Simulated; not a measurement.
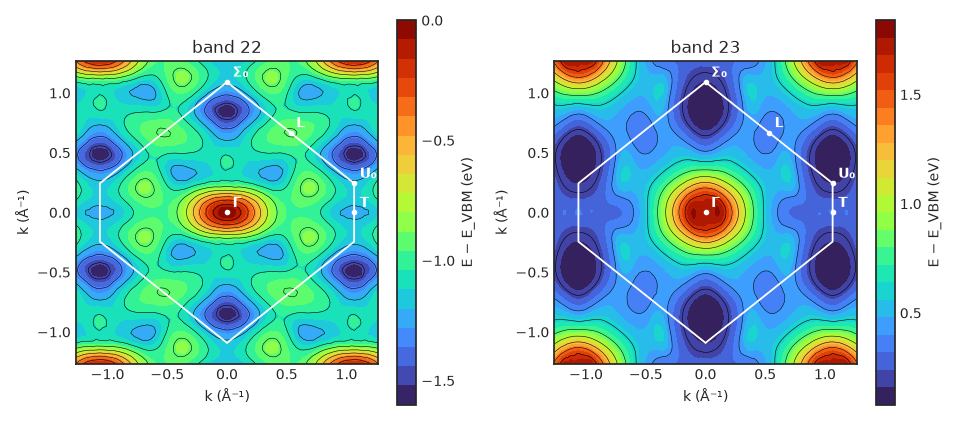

Two bands of Al$_{2}$Ru (space group Fddd, No. 70) over the plane through Γ, T and L: the highest mostly filled and the lowest mostly empty one.

Level of theory: DFT PBE, scalar-relativistic, plane waves, PAW; levels and slopes on a dense k mesh at the converged density. No spin polarisation. Mesh 18×18×18, interpolated with the band slopes. Unrelaxed database geometry (residual pressure 4 GPa). The cell comes from a database of computed structures, not from a measurement.

> Give both levels and their distance at the named points.

```csv
point,lower band (eV),upper band (eV),distance (eV)
Γ,0.00,1.69,1.69
T,−1.26,0.35,1.60
L,−0.89,0.35,1.23
```

> Where are the band edges of the whole zone?

The valence band has one maximum at Γ, principal masses 0.12, 0.29 and 0.49 mₑ; the conduction band has two equivalent minima on the Γ–Σ₀ line, principal masses 0.93, 1.80 and 2.00 mₑ. The gap is indirect, 0.09 eV at this level of theory (semilocal functionals give gaps that are too small, and can reorder valleys that lie close).

Spin-orbit coupling, left out here, can change the gap, its kind, the place of the band edges and the masses, since the compound holds Ru.

Run time: the run behind this (6 atoms in its input) needed 40 s (wall time) on 2 threads of Intel Xeon Platinum 8488C (Sapphire Rapids), with a peak memory of 1.1 GiB. Command: `dft run input.yaml --threads 2 --pin off --max-ram 5120MiB --backend cpu --events-out ev --progress --plain --runs-dir out`. The host was shared, and the program was a development build.
